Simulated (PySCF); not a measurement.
# Si: 7 runs along one coordinate

System: Si (Fd-3m, 2 atoms in the cell).
Method: Kohn-Sham DFT of a periodic cell in Gaussian orbitals, PBEsol, DZVP-MOLOPT-SR/GTH-PBE, no spin polarisation (PySCF 2.14.0).

The 7 runs differ only in the geometry, by an even scaling of the cell at fixed fractional positions. The structure derives from a Materials Project entry.

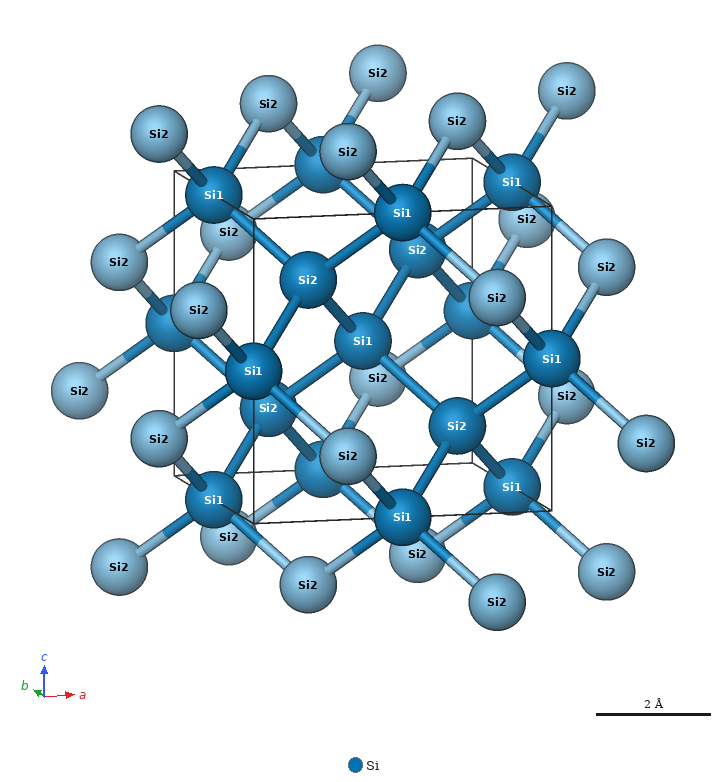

Figure 1. The structure of run 4 (ball-and-stick view of the cell 4 times as large as that of the calculation, set on its symmetry axes, seen slightly off an axis; neighbours outside the cell are drawn fainter; atoms are numbered from 1 in the order of the input).

### Input of run 4
```python
import json
import numpy as np
from pyscf.pbc import gto, scf, dft, df

cell = gto.Cell()
cell.a = '''
  0.0000000000    2.7218511865    2.7218511865
  2.7218511865    0.0000000000    2.7218511865
  2.7218511865    2.7218511865    0.0000000000'''
cell.atom = '''
Si   2.7218511865    2.7218511865    2.7218511865
Si   4.0827767798    4.0827767798    4.0827767798'''
cell.unit = 'A'
cell.basis = 'DZVP-MOLOPT-SR-GTH-q4'
cell.pseudo = 'GTH-PBE-q4'
cell.ke_cutoff = 50  # hartree
cell.exp_to_discard = 0.02
cell.precision = 1e-08
cell.space_group_symmetry = True
cell.symmorphic = False
cell.max_memory = 2940  # MB
cell.verbose = 4
cell.build()

res = {}
kpts = cell.make_kpts([8, 8, 8], space_group_symmetry=True, time_reversal_symmetry=True)
cell.space_group_symmetry = False  # the mesh holds the operations; no search on the supercells of the integral code
mf = dft.KRKS(cell, kpts, xc='pbesol')
mf = mf.multigrid_numint()
mf = mf.smearing(sigma=0.00183747, method='fermi')  # hartree
mf.conv_tol = 1e-07
mf.max_cycle = 60

mf.kernel()
res.update(converged=bool(mf.converged), e_tot=mf.e_tot, nelec=cell.nelectron, nao=cell.nao, mesh=list(map(int, cell.mesh)), a=cell.lattice_vectors().tolist(), coords=cell.atom_coords().tolist(),
           mo_energy=[np.real(x).tolist() for x in mf.mo_energy], mo_occ=[np.real(x).tolist() for x in mf.mo_occ])
res.update(e_free=mf.e_free, e_zero=mf.e_zero)
res.update(kpts=kpts.kpts_scaled_ibz.tolist(), weights=kpts.weights_ibz.tolist())
res['parts'] = {k: float(np.real(v)) for k, v in mf.scf_summary.items() if np.isscalar(v)}
json.dump(res, open('results.json', 'w'))
if not mf.converged:
    raise SystemExit('SCF not converged')

print('levels (eV)')
for i, kp in enumerate(res['kpts'][:40]):
    print('k %7.4f %7.4f %7.4f  ' % tuple(kp), ' '.join('%.3f' % (x * 27.211386) for x in res['mo_energy'][i][:9]))

mf = mf.to_khf()  # unfold to the whole mesh
kpts = mf.kpts
# Mulliken populations
dm, s = np.asarray(mf.make_rdm1()), np.asarray(mf.get_ovlp())
sites = cell.aoslice_by_atom()[:, 2:]
tot = np.einsum('kij,kji->i', dm, s).real / len(kpts)
res['mulliken'] = [cell.atom_charge(i) - tot[a0:a1].sum() for i, (a0, a1) in enumerate(sites)]
print('Mulliken charges', np.round(res['mulliken'], 5))

# density of states, Gaussians of 0.15 eV
e = np.asarray(mf.mo_energy).real.reshape(1, -1) * 27.211386
ef = mf.get_fermi()
ef = np.max(ef) * 27.211386
x = np.arange(-15, 10.01, 0.1) + round(ef, 1)
dos = np.exp(-((x[:, None, None] - e) / 0.15) ** 2 / 2).sum(-1).T / (0.15 * np.sqrt(2 * np.pi) * len(kpts)) * 2
res.update(dos_e=x.tolist(), dos=dos.tolist())
for a, b in zip(x[::5], dos.T[::5]):
    print('%8.2f' % a, ' '.join('%9.4f' % y for y in b))

# density on a uniform mesh
grids = dft.gen_grid.UniformGrids(cell)
grids.mesh = [21, 21, 21]
grids.build()
ni = dft.numint.KNumInt()
rho = [ni.get_rho(cell, x, grids, kpts) for x in [dm]]
np.save('rho.npy', np.reshape(rho, (-1, *grids.mesh)))
res['done'] = True
json.dump(res, open('results.json', 'w'))
```

Command:
```bash
OMP_NUM_THREADS=2 python -u run.py > log
```

Lattice vectors (Å) and fractional positions of run 4:
```
   0.000000    2.721851    2.721851
   2.721851    0.000000    2.721851
   2.721851    2.721851    0.000000
Si  0.500000  0.500000  0.500000
Si  0.750000  0.750000  0.750000
```

Run 2 has the same physical settings and fractional positions; its lattice vectors (Å) are:
```
   0.000000    2.685065    2.685065
   2.685065    0.000000    2.685065
   2.685065    2.685065    0.000000
```

### Results, with one run withheld

| run | volume per atom (Å³) | free energy per atom, from the lowest run given (meV) | gap on the mesh (eV) |
| --- | --- | --- | --- |
| 1 | 18.955 | 26.95 | 0.45 |
| 2 | 19.358 | ? | ? |
| 3 | 19.761 | 3.54 | 0.52 |
| 4 | 20.165 | 0.00 | 0.56 |
| 5 | 20.568 | 1.19 | 0.59 |
| 6 | 20.971 | 6.66 | 0.62 |
| 7 | 21.375 | 15.97 | 0.64 |

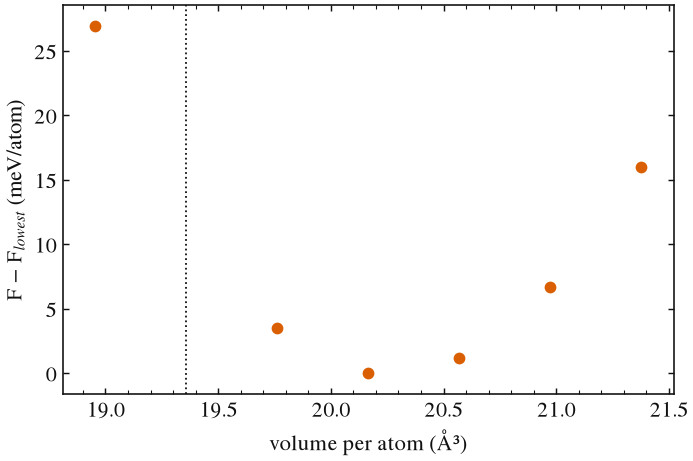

Figure 2. Free energy per atom of the runs given; the dotted line marks run 2.

Fit the runs given and predict run 2.

A cubic polynomial in V^(−2/3) (the Birch–Murnaghan form), fitted to the 6 runs given, misses them by at most 0.01 meV per atom. With x = V^(−2/3) − 0.13450 Å⁻², it reads F = −0.12381 − 93.027 x + 7.233e+05 x² + 6.929e+05 x³ (meV per atom). At run 2 it gives 12.33 meV per atom, and the run itself gives 12.34. The fit has its minimum at 20.258 Å³ per atom, where V d²F/dV² gives 92.1 GPa: the bulk modulus at this level, since symmetry fixes the shape and the positions. The gap on the mesh goes, without turning, from 0.45 eV in run 1 to 0.64 eV in run 7; run 2 has 0.49 eV. These are gaps of this functional on this mesh, which can miss the band edges; they aren't the measured gap.

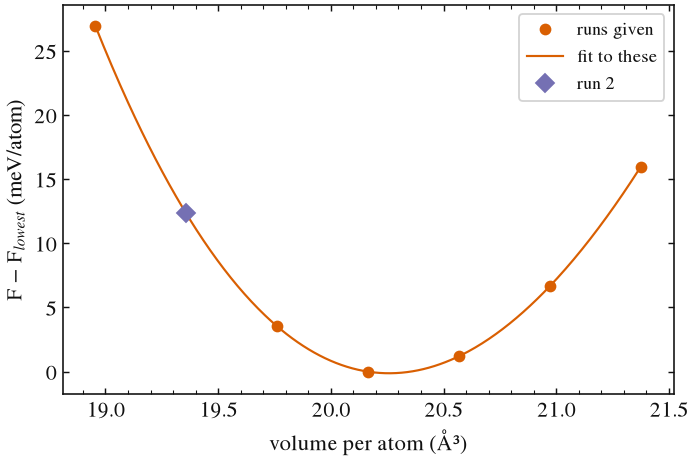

Figure 3. The fit and the withheld run.

### Output, shortened to warnings, some set-up lines, iterations and results (run 2)
```
k-points in IBZ                         weights
[...]
cycle= 1 E= -7.85524313128067  delta_E= -0.056  |g|= 0.0987  |ddm|= 14.1
cycle= 2 E= -7.85544331487461  delta_E= -0.0002  |g|= 0.0229  |ddm|= 0.403
cycle= 3 E= -7.85546119443861  delta_E= -1.79e-05  |g|= 0.00108  |ddm|= 0.0896
cycle= 4 E= -7.85546127648737  delta_E= -8.2e-08  |g|= 6.43e-06  |ddm|= 0.00399
    sigma = 0.00183747  Optimized mu = 0.250424801125  entropy = 0.00172017843894
nelec by numeric integration = 8.00000000000286
    Total E(T) = -7.85546127615753  Free energy = -7.85546443693381  E0 = -7.85546285654567
Extra cycle  E= -7.85546127615753  delta_E= 3.3e-10  |g|= 2.02e-06  |ddm|= 3.16e-05
converged SCF energy = -7.85546127615753
levels (eV)
k  0.0000  0.0000  0.0000   -5.638 6.593 6.593 6.593 9.169 9.169 9.169 10.451 14.963
k  0.5000  0.5000  0.0000   -1.358 -1.358 3.635 3.635 7.160 7.160 17.200 17.200 18.348
k  0.5000  0.5000  0.5000   -3.202 -0.598 5.370 5.370 8.197 9.937 9.937 17.667 18.173
k  0.6250  0.6250  0.0000   -3.167 0.781 3.887 3.887 7.080 8.056 14.977 14.977 18.109
k  0.6250  0.6250  0.6250   -3.882 0.477 5.482 5.482 8.331 10.068 10.068 16.171 16.171
k  0.7500  0.3750  0.3750   -1.761 -0.756 2.064 4.079 7.675 10.879 14.446 15.015 15.362
k  0.7500  0.5000  0.2500   -1.171 -1.171 2.536 2.536 10.922 10.922 11.888 11.888 17.765
k  0.7500  0.7500  0.0000   -4.524 3.066 4.625 4.625 7.637 9.915 12.534 12.534 15.244
k  0.7500  0.7500  0.2500   -2.820 0.086 2.901 4.307 8.023 11.259 12.581 12.765 17.868
k  0.7500  0.7500  0.3750   -2.599 -0.191 2.417 4.641 8.366 12.278 12.278 14.072 15.270
k  0.7500  0.7500  0.5000   -3.522 1.024 2.655 5.225 9.033 11.513 11.860 13.340 13.632
k  0.7500  0.7500  0.7500   -4.814 2.566 5.812 5.812 8.707 10.150 10.150 14.103 14.574
k  0.8750  0.5000  0.3750   -1.270 -1.270 3.011 3.011 8.521 8.521 14.930 14.930 17.792
k  0.8750  0.5000  0.5000   -2.236 -0.336 2.992 3.810 7.356 8.529 15.344 15.367 18.106
k  0.8750  0.6250  0.2500   -2.403 -0.076 2.149 3.886 9.458 11.245 12.138 14.137 14.822
k  0.8750  0.6250  0.3750   -2.039 -0.448 2.327 3.488 8.953 11.011 12.118 14.553 15.459
k  0.8750  0.6250  0.5000   -2.957 0.556 3.071 3.702 8.498 9.274 12.587 14.925 17.766
k  0.8750  0.6250  0.6250   -3.788 1.595 3.804 4.299 7.864 9.586 12.817 13.112 17.490
k  0.8750  0.7500  0.3750   -2.649 -0.364 3.007 4.337 9.718 9.734 12.745 14.222 14.696
k  0.8750  0.7500  0.5000   -3.341 0.635 3.130 4.581 9.495 10.211 11.953 12.758 16.573
k  0.8750  0.7500  0.6250   -4.266 2.250 3.748 5.114 9.030 10.717 10.992 12.259 15.197
k  0.8750  0.8750 -0.0000   -5.359 5.279 5.745 5.745 8.574 10.373 10.373 11.491 13.732
k  0.8750  0.8750  0.1250   -4.875 3.315 5.218 5.314 8.723 10.469 11.175 11.747 14.678
k  0.8750  0.8750  0.2500   -4.028 1.179 4.704 4.949 8.853 10.330 11.170 12.538 17.068
k  0.8750  0.8750  0.3750   -3.118 -0.352 4.240 4.982 8.805 10.181 10.768 14.765 17.752
k  0.8750  0.8750  0.5000   -3.379 0.039 4.044 5.295 8.998 10.297 10.518 15.530 15.545
k  0.8750  0.8750  0.6250   -4.347 1.864 4.187 5.807 9.395 10.327 10.532 13.572 13.688
[...]
```

Cost: 7 timed runs behind this (inputs of 2 atoms) needed 2.9 to 3.2 min of wall time each (median 3 min), on 2 threads of AMD EPYC (Zen 3). The hosts were shared with other jobs, which can slow a run.
